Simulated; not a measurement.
**Single-point calculation, with input and output: WS$_{2}$**

- system: WS$_{2}$ (6 atoms in the cell)
- method: DFT, PBE, dispersion d3bj, plane waves, PAW, no spin polarisation

The structure derives from a Materials Project entry. Some settings of this run were made unusual or wrong on purpose.

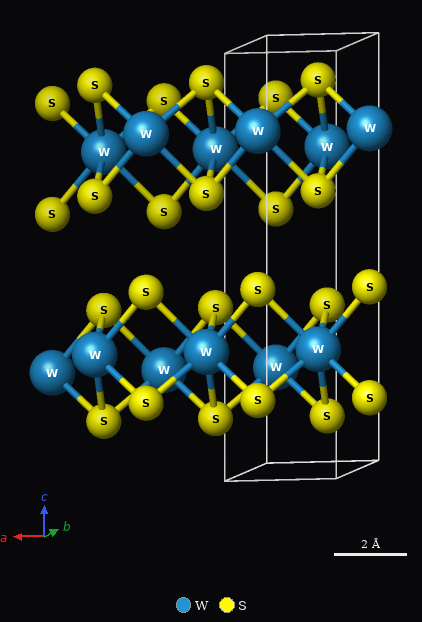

Fig. 1: The structure (ball-and-stick view of the cell of the calculation, repeated 3 × 2 × 1, seen at an oblique angle). Near neighbours in the crystal (not all of them lie inside the picture): W has 6 S at 2.41 Å; S has 3 W at 2.41 Å.

## Input file
```yaml
crystal:
  lattice:
    - [3.154089167, 0.0, 0.0]
    - [-1.5770445835, 2.7315213444, 0.0]
    - [0.0, 0.0, 12.1448340132]
  atoms:
    - { symbol: W, position: [0.3333333333, 0.6666666667, 0.7500091452] }
    - { symbol: W, position: [0.6666666667, 0.3333333333, 0.2499908548] }
    - { symbol: S, position: [0.3333333333, 0.6666666667, 0.1203362148] }
    - { symbol: S, position: [0.6666666667, 0.3333333333, 0.6203481918] }
    - { symbol: S, position: [0.3333333333, 0.6666666667, 0.3796518082] }
    - { symbol: S, position: [0.6666666667, 0.3333333333, 0.8796637852] }
basis:
  ecutwfc: 420
kpoints:
  mp_grid: { grid: [12, 12, 2] }
hamiltonian:
  xc: pbe
  dispersion: d3bj
scf:
  occupations: { method: gaussian, width: 0.02 }
  mixing: { algorithm: anderson, beta: 0.005, ndim: 1 }
  max_iter: 80
output:
  forces: true
  eigenvalues: true
  stress: true
```

Machine: 4 threads of Arm Neoverse N1, 54 GiB of memory available, shared host.

Launch command:
```bash
dft run input.yaml --threads 4 --pin off --max-ram 6144MiB --backend cpu --events-out ev --progress --plain --runs-dir out
```

## Log
```
Warning: the atoms were moved onto the symmetric positions of the space group found under crystal.symmetry.tolerance 1.0e-5 (fractional; no operation is sought that the atoms, as they stand in a round, miss by more than twice it, and no atom is moved by as much as it), and the run uses the moved positions. Before a round's move an operation carried an atom to 2.22e-4 Å from where it should land, the largest such distance. Atom 0 (counting from 0) moved farthest, by 1.11e-4 Å; the longest move in fractions of the cell, of whichever atom, is 0.91 of the tolerance, in 1 round. To run the atoms as typed, lower crystal.symmetry.tolerance until the operations that they miss are no longer found, or set crystal.symmetry.detect: false (a key that needs symmetry detection or time reversal refuses this as the deck is read). The positions used, in the order of the run's atom list: position: [0.3333333333333333, 0.6666666666666666, 0.75]; position: [0.6666666666666666, 0.3333333333333333, 0.25]; position: [0.3333333333333333, 0.6666666666666666, 0.12034220329999999]; position: [0.6666666666666666, 0.3333333333333333, 0.6203422033]; position: [0.3333333333333333, 0.6666666666666666, 0.3796577967]; position: [0.6666666666666666, 0.3333333333333333, 0.8796577967]; The lattice was moved too: crystal.lattice keeps the space group found at crystal.symmetry.tolerance 1.0e-5 only nearly: the operation that it misses by the most changes a squared length by the fraction 1.48e-11. The run uses the lattice that is a stretch of the typed one, with no rotation, onto the one that keeps every operation to a double's rounding (on a very oblique basis the stretch itself rounds by more); the deck's lattice vector that moved farthest moved by 1.35e-11 Å. To run the lattice as typed, set crystal.symmetry.detect: false, as for the atoms. crystal.lattice made exact, in Å and degrees: [[3.1540891669865485, 0.0, 0.0], [-1.5770445834932743, 2.7315213444116493, 0.0], [0.0, 0.0, 12.1448340132]]. Pasted over the deck's crystal.lattice, beside positions in fractional coordinates, it runs the same cell (given as lengths and angles, that cell in the form's own orientation, a rigid turn of the misfit's size from the one run here, for which a checkpoint.post_process_only pass over this run's state can be refused: where this run relaxes nothing, give such a pass this deck's own crystal.lattice, as typed; behind a relaxation, as crystal.lattice, the state's own cell, identity.cell in its checkpoint.json), and a matrix so pasted ends this notice, except on a very skew basis of the lattice, where the rounding of the pasted numbers themselves can read as a misfit: the cell is then moved again, and that move is told again. The lattice as run is in this notice's lattice.as_run_ang field (Run.prep()["deck_notices"] in Python, the deck_notice line of an events file, deck_notices of dft run --dry-run=json, or deck_notices in record.json in the deck's checkpoint.write directory).
Engine: dft, aarch64-unknown-linux-gnu
Pseudopotentials: kind: paw
Pseudopotential: W, paw, valence charge 14, recommended cutoff 420 eV (normal), W.paw
Pseudopotential: S, paw, valence charge 6, recommended cutoff 420 eV (normal), S.paw
Functional definition: PBE
  parameter kappa = 0.804
  parameter beta = 0.06672455060314922
  exchange = pbe_x(kappa = kappa, mu = beta*pi^2/3)
  correlation = pbe_c(beta = beta)
Crystal: 6 atoms, lattice volume = 104.633 Å³
Basis set: ecut = 420 eV, 2033 PW (Γ), exchange–correlation on 48×48×180 points (8 copies of the dense FFT grid, shifted against one another)
Bands: 32, of which v1, the nominal top of the filled ones, is band 26 counted from 1 (25 counted from 0)
Symmetry: 24 space group operations
Space group: P63/mmc (ITA 194), of the structure as read, at distance tolerance 4.7e-5 Å
k-points: 38 of 288
Non-local potential: W, projectors of the file, l = 0: 3, l = 1: 2, l = 2: 2, l = 3: 1
Non-local potential: S, projectors of the file, l = 0: 2, l = 1: 2, l = 2: 2
PAW form: soft (Blöchl's): semilocal exchange-correlation on the pseudo side does not see the compensation charge
PAW one-centre angular grid: W, 590 points (default); XC on 64 Gauss nodes
PAW one-centre angular grid: S, 110 points (default); XC on 64 Gauss nodes
Initial density: superposition of atomic densities (neutral atoms: chi_scale 0, normalization atom), corrected by the library's trained network
Initial wavefunctions: pseudopotential atomic-orbital guess
Functional: x = pbe(κ = 0.804, μ = 0.2195149727645171), c = pbe(β = 0.06672455060314922)
SCF iter   1: F=—  HF=-24385.309791 eV  |F-HF|=—  |Δ(HF+E_count)|=         —  Δρ=5.14e-3  dr2=1.04e-2  ethr=1.77e-3  ⟨swp⟩=6.5  Hψ=5740  notcnv=0
preconditioner: auto → Resta (q_TF=auto, 2.428 Å⁻¹)  ε∞=7.6  [insulator: Δε(μ)=0.891 eV  Ē_g=8.454 eV  σ=0.020 eV  W_gap=1.00  n_scr=26 (ndim 1)  ℏωp=21.8 eV  f_vac=0.012  D(μ)=0.00/eV (n_scr^D=0)  ε∞_Penn≈7.6]
SCF iter   2: F=—  HF=-24385.309954 eV  |F-HF|=—  |Δ(HF+E_count)|=   1.63e-4  Δρ=5.13e-3  dr2=1.07e-2  ethr=2.00e-5  ⟨swp⟩=2.2  Hψ=1987  notcnv=0  defer=11
SCF iter   3: F=—  HF=-24385.309997 eV  |F-HF|=—  |Δ(HF+E_count)|=   4.31e-5  Δρ=5.10e-3  dr2=1.05e-2  ethr=2.00e-5  ⟨swp⟩=1.0  Hψ=1161  notcnv=0  defer=11
SCF iter   4: F=—  HF=-24385.310031 eV  |F-HF|=—  |Δ(HF+E_count)|=   3.35e-5  Δρ=5.08e-3  dr2=1.04e-2  ethr=2.00e-5  ⟨swp⟩=1.0  Hψ=1161  notcnv=0  defer=11
SCF iter   5: F=—  HF=-24385.310064 eV  |F-HF|=—  |Δ(HF+E_count)|=   3.29e-5  Δρ=5.05e-3  dr2=1.03e-2  ethr=2.00e-5  ⟨swp⟩=1.0  Hψ=1161  notcnv=0  defer=11
SCF iter   6: F=—  HF=-24385.310096 eV  |F-HF|=—  |Δ(HF+E_count)|=   3.28e-5  Δρ=5.03e-3  dr2=1.01e-2  ethr=1.97e-5  ⟨swp⟩=1.0  Hψ=1161  notcnv=0  defer=11
SCF iter   7: F=—  HF=-24385.310132 eV  |F-HF|=—  |Δ(HF+E_count)|=   3.52e-5  Δρ=5.01e-3  dr2=9.98e-3  ethr=1.95e-5  ⟨swp⟩=1.0  Hψ=1161  notcnv=0  defer=11
SCF iter   8: F=—  HF=-24385.310166 eV  |F-HF|=—  |Δ(HF+E_count)|=   3.44e-5  Δρ=4.98e-3  dr2=9.85e-3  ethr=1.92e-5  ⟨swp⟩=1.0  Hψ=1161  notcnv=0  defer=11
SCF iter   9: F=—  HF=-24385.310200 eV  |F-HF|=—  |Δ(HF+E_count)|=   3.40e-5  Δρ=4.96e-3  dr2=9.72e-3  ethr=1.89e-5  ⟨swp⟩=1.0  Hψ=1161  notcnv=0  defer=11
SCF iter  10: F=—  HF=-24385.310236 eV  |F-HF|=—  |Δ(HF+E_count)|=   3.57e-5  Δρ=4.94e-3  dr2=9.59e-3  ethr=1.87e-5  ⟨swp⟩=1.0  Hψ=1161  notcnv=0  defer=11
SCF iter  11: F=—  HF=-24385.310271 eV  |F-HF|=—  |Δ(HF+E_count)|=   3.55e-5  Δρ=4.91e-3  dr2=9.47e-3  ethr=1.84e-5  ⟨swp⟩=1.0  Hψ=1161  notcnv=0  defer=11
SCF iter  12: F=—  HF=-24385.310307 eV  |F-HF|=—  |Δ(HF+E_count)|=   3.62e-5  Δρ=4.89e-3  dr2=9.35e-3  ethr=1.82e-5  ⟨swp⟩=1.0  Hψ=1161  notcnv=0  defer=11
SCF iter  13: F=—  HF=-24385.310344 eV  |F-HF|=—  |Δ(HF+E_count)|=   3.66e-5  Δρ=4.87e-3  dr2=9.22e-3  ethr=1.80e-5  ⟨swp⟩=1.0  Hψ=1161  notcnv=0  defer=11
SCF iter  14: F=—  HF=-24385.310382 eV  |F-HF|=—  |Δ(HF+E_count)|=   3.75e-5  Δρ=4.85e-3  dr2=9.11e-3  ethr=1.77e-5  ⟨swp⟩=1.0  Hψ=1161  notcnv=0  defer=11
SCF iter  15: F=—  HF=-24385.310417 eV  |F-HF|=—  |Δ(HF+E_count)|=   3.56e-5  Δρ=4.82e-3  dr2=8.99e-3  ethr=1.75e-5  ⟨swp⟩=1.0  Hψ=1161  notcnv=0  defer=11
SCF iter  16: F=—  HF=-24385.310454 eV  |F-HF|=—  |Δ(HF+E_count)|=   3.72e-5  Δρ=4.80e-3  dr2=8.87e-3  ethr=1.73e-5  ⟨swp⟩=1.0  Hψ=1161  notcnv=0  defer=11
SCF iter  17: F=—  HF=-24385.310492 eV  |F-HF|=—  |Δ(HF+E_count)|=   3.81e-5  Δρ=4.78e-3  dr2=8.76e-3  ethr=1.71e-5  ⟨swp⟩=1.0  Hψ=1161  notcnv=0  defer=11
SCF iter  18: F=—  HF=-24385.310530 eV  |F-HF|=—  |Δ(HF+E_count)|=   3.73e-5  Δρ=4.76e-3  dr2=8.65e-3  ethr=1.68e-5  ⟨swp⟩=1.0  Hψ=1161  notcnv=0  defer=11
SCF iter  19: F=—  HF=-24385.310569 eV  |F-HF|=—  |Δ(HF+E_count)|=   3.92e-5  Δρ=4.73e-3  dr2=8.54e-3  ethr=1.66e-5  ⟨swp⟩=1.0  Hψ=1161  notcnv=0  defer=11
SCF iter  20: F=—  HF=-24385.310607 eV  |F-HF|=—  |Δ(HF+E_count)|=   3.78e-5  Δρ=4.71e-3  dr2=8.43e-3  ethr=1.64e-5  ⟨swp⟩=1.0  Hψ=1161  notcnv=0  defer=11
SCF iter  21: F=—  HF=-24385.310645 eV  |F-HF|=—  |Δ(HF+E_count)|=   3.87e-5  Δρ=4.69e-3  dr2=8.33e-3  ethr=1.62e-5  ⟨swp⟩=1.0  Hψ=1161  notcnv=0  defer=11
SCF iter  22: F=—  HF=-24385.310685 eV  |F-HF|=—  |Δ(HF+E_count)|=   4.01e-5  Δρ=4.67e-3  dr2=8.22e-3  ethr=1.60e-5  ⟨swp⟩=1.0  Hψ=1161  notcnv=0  defer=11
SCF iter  23: F=—  HF=-24385.310725 eV  |F-HF|=—  |Δ(HF+E_count)|=   3.98e-5  Δρ=4.65e-3  dr2=8.12e-3  ethr=1.58e-5  ⟨swp⟩=1.0  Hψ=1161  notcnv=0  defer=11
SCF iter  24: F=—  HF=-24385.310765 eV  |F-HF|=—  |Δ(HF+E_count)|=   4.02e-5  Δρ=4.63e-3  dr2=8.02e-3  ethr=1.56e-5  ⟨swp⟩=1.0  Hψ=1161  notcnv=0  defer=11
SCF iter  25: F=—  HF=-24385.310806 eV  |F-HF|=—  |Δ(HF+E_count)|=   4.09e-5  Δρ=4.60e-3  dr2=7.92e-3  ethr=1.54e-5  ⟨swp⟩=1.0  Hψ=1161  notcnv=0  defer=11
SCF iter  26: F=—  HF=-24385.310845 eV  |F-HF|=—  |Δ(HF+E_count)|=   3.91e-5  Δρ=4.58e-3  dr2=7.82e-3  ethr=1.52e-5  ⟨swp⟩=1.0  Hψ=1161  notcnv=0  defer=11
SCF iter  27: F=—  HF=-24385.310886 eV  |F-HF|=—  |Δ(HF+E_count)|=   4.03e-5  Δρ=4.56e-3  dr2=7.73e-3  ethr=1.50e-5  ⟨swp⟩=1.0  Hψ=1161  notcnv=0  defer=11
SCF iter  28: F=—  HF=-24385.310927 eV  |F-HF|=—  |Δ(HF+E_count)|=   4.09e-5  Δρ=4.54e-3  dr2=7.63e-3  ethr=1.49e-5  ⟨swp⟩=1.0  Hψ=1161  notcnv=0  defer=11
SCF iter  29: F=—  HF=-24385.310967 eV  |F-HF|=—  |Δ(HF+E_count)|=   4.08e-5  Δρ=4.52e-3  dr2=7.54e-3  ethr=1.47e-5  ⟨swp⟩=1.0  Hψ=1161  notcnv=0  defer=11
SCF iter  30: F=—  HF=-24385.311010 eV  |F-HF|=—  |Δ(HF+E_count)|=   4.28e-5  Δρ=4.50e-3  dr2=7.45e-3  ethr=1.45e-5  ⟨swp⟩=1.0  Hψ=1161  notcnv=0  defer=11
SCF iter  31: F=—  HF=-24385.311051 eV  |F-HF|=—  |Δ(HF+E_count)|=   4.12e-5  Δρ=4.48e-3  dr2=7.36e-3  ethr=1.43e-5  ⟨swp⟩=1.0  Hψ=1161  notcnv=0  defer=11
SCF iter  32: F=—  HF=-24385.311165 eV  |F-HF|=—  |Δ(HF+E_count)|=   1.14e-4  Δρ=4.46e-3  dr2=7.27e-3  ethr=1.92e-6  ⟨swp⟩=4.1  Hψ=3240  notcnv=0
Mixer restart at iter 32: flushing history
iteration 32: the SCF's residuals had fallen too slowly under its mixing. It goes on by minimising its free energy, and can end on another state than longer mixing would; under `scf.algorithm: density_mixing` no SCF does so, but by `scf.convergence.dm_fallback`
SCF iter  33: F=—  HF=-24385.320396 eV  |F-HF|=—  |Δ(HF+E_count)|=   9.23e-3  Δρ=9.69e-4  dr2=1.38e-3  ethr=1.92e-6  ⟨swp⟩=5.0  Hψ=9201  notcnv=0
SCF iter  34: F=—  HF=-24385.320032 eV  |F-HF|=—  |Δ(HF+E_count)|=   3.64e-4  Δρ=2.78e-4  dr2=3.09e-4  ethr=1.92e-6  ⟨swp⟩=4.4  Hψ=6393  notcnv=0
SCF iter  35: F=—  HF=-24385.319966 eV  |F-HF|=—  |Δ(HF+E_count)|=   6.63e-5  Δρ=1.23e-4  dr2=2.26e-5  ethr=5.94e-7  ⟨swp⟩=4.0  Hψ=4694  notcnv=0
SCF iter  36: F=—  HF=-24385.319959 eV  |F-HF|=—  |Δ(HF+E_count)|=   6.46e-6  Δρ=1.73e-5  dr2=7.10e-7  ethr=4.34e-8  ⟨swp⟩=2.9  Hψ=3484  notcnv=0
SCF iter  37: F=-24385.319959 eV  HF=-24385.319959 eV  |F-HF|=2.29e-8  |Δ(HF+E_count)|=   1.08e-7  Δρ=4.01e-6  dr2=2.57e-8  ethr=1.92e-10  ⟨swp⟩=3.4  Hψ=4982  notcnv=0
SCF iter  38: F=-24385.319959 eV  HF=-24385.319959 eV  |F-HF|=2.30e-8  |Δ(HF+E_count)|=  7.28e-12  Δρ=4.01e-6  dr2=2.58e-8  ethr=4.95e-11  ⟨swp⟩=2.7  Hψ=5074  notcnv=0
SCF 1 converged in 38 iterations: F = -24385.319959 eV  dr2 = 2.58e-8
  greatest PAW one-centre occupation: 1.000 electrons in one spin orbital (limit 2), on the W atom at site 1 (counted from 0), in its partial waves of l = 0
```

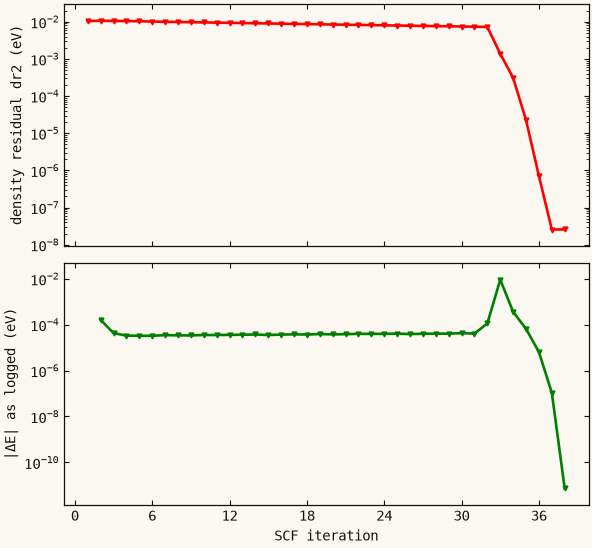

Fig. 2: Convergence of the self-consistent field: density residual dr2 and size of the energy change against the SCF iteration. The residual lingers near 9 × 10⁻³ from about step 1 to 32 before it falls again.

```
SCF converged after 38 iterations
Free energy (F): -24385.319959 eV
Harris-Foulkes:  -24385.319959 eV  (|F-HF|=2.30e-8)
Internal energy: -24385.319959 eV  (E = F + TS)
E sigma→0 (E₀):  -24385.319959 eV
Fermi energy:    12.509572 eV
--- Per-component energies (eV) ---
  E_band       = -357.599184
  E_kinetic    = 1334.638545
  E_local      = -3362.814015  (includes V_loc(G=0)·N_el)
  E_nonlocal   = 114.823126
  E_hartree    = 1328.685261
  E_xc         = -925.244738
  E_vxc        = -831.359090  (∫ρ·V_xc dr)
  E_paw        = -19526.335265  (= ΣΔE_a)
  E_vpaw       = -270.265562  (= ΣTr[D̂ρ^β])
  E_aug_tail   = -0.000123  (compensation charges beyond the density's cutoff)
  E_ewald      = -3346.462275
  E_disp       = -2.610475  (pairwise vdW)
  E_smearing   = -0.000000  (= −TS)
  E_closure    = 0.000000  (closes the sum)
  Σ components = -24385.319959   (vs F -24385.319959, Δ=0.00e0)
--- Forces (eV/Å), atoms counted from 1 ---
  atom   1  W      0.00000000    -0.00000000     0.00000000
  atom   2  W      0.00000000     0.00000000     0.00000000
  atom   3  S      0.00000000    -0.00000000    -0.00165496
  atom   4  S      0.00000000     0.00000000    -0.00165496
  atom   5  S      0.00000000    -0.00000000     0.00165496
  atom   6  S      0.00000000     0.00000000     0.00165496
  max |Σ_I F_I| component: 4.63e-18 eV/Å
--- Stress (GPa, compression-positive) ---
        0.002399       0.000000       0.000000
       -0.000000       0.002399       0.000000
        0.000000       0.000000      -0.005409
  P = ⅓ Tr σ = -0.0002 GPa (-0.002 kbar)
--- Band table (eV; the first three rows and the last of 38) ---
  k-point 0: bands = ["-62.5246", "-62.5246", "-26.8255", "-26.8254", "-26.6434", "-26.6434", "-26.6433", "-26.6433", "-3.6436", "-3.3612", "-2.1348", "-1.6085", "4.3011", "5.5015", "8.0750", "8.5489", "8.5489", "8.5670", "8.5670", "9.7753", "9.7753", "9.8432", "9.8432", "10.6421", "10.7679", "12.0642", "14.3142", "14.3142", "14.3272", "14.3272", "14.3340", "14.3340"]
  k-point 1: bands = ["-62.5246", "-62.5246", "-26.8254", "-26.8254", "-26.6433", "-26.6433", "-26.6433", "-26.6433", "-3.5215", "-3.5215", "-1.8580", "-1.8580", "4.8117", "4.8117", "8.5578", "8.5578", "8.5578", "8.5578", "9.1152", "9.1152", "9.8091", "9.8091", "9.8091", "9.8091", "11.7550", "11.7550", "14.3009", "14.3009", "14.3009", "14.3009", "14.4677", "14.4677"]
  k-point 2: bands = ["-62.5233", "-62.5233", "-26.8209", "-26.8208", "-26.6685", "-26.6685", "-26.6492", "-26.6492", "-3.5252", "-3.2429", "-2.0825", "-1.5715", "4.4435", "5.6430", "7.9057", "8.2363", "8.2665", "8.6608", "8.6867", "9.3406", "9.5856", "9.6597", "9.8389", "10.7681", "10.7853", "11.8167", "14.1946", "14.2162", "14.2174", "14.2819", "14.3085", "14.4724"]
  k-point 37: bands = ["-62.5031", "-62.5031", "-26.9164", "-26.9164", "-26.8807", "-26.8807", "-26.7484", "-26.7484", "-0.9575", "-0.9575", "-0.8942", "-0.8942", "5.5022", "5.5022", "5.9025", "5.9025", "6.8206", "6.8206", "7.1971", "7.1971", "8.2768", "8.2768", "8.8928", "8.8928", "11.3560", "11.3560", "13.3234", "13.3234", "14.5650", "14.5650", "15.4265", "15.4265"]
```

## Outcome

| quantity | value |
| --- | --- |
| outcome | converged |
| space group (tolerance 0.01 Å) | P6₃/mmc (194) |
| electrons treated | 52 |
| free energy | −24385.3200 eV |
| Fermi energy | 12.510 eV |
| gap on the k-point mesh | 0.89 eV |
| pressure | 0.00 GPa |
| largest force (length of the vector) | 0.002 eV/Å |
| wall time | 25 s (CPU time 94 s) |
| peak memory | 0.61 GiB |

## Notes

This input holds a deliberate fault: mixing far too weak (`scf.mixing`). It hardly changed the energy here: the run converged to that of the sound run within 1 meV per atom. Warnings of the run: the structure was made exactly symmetric.
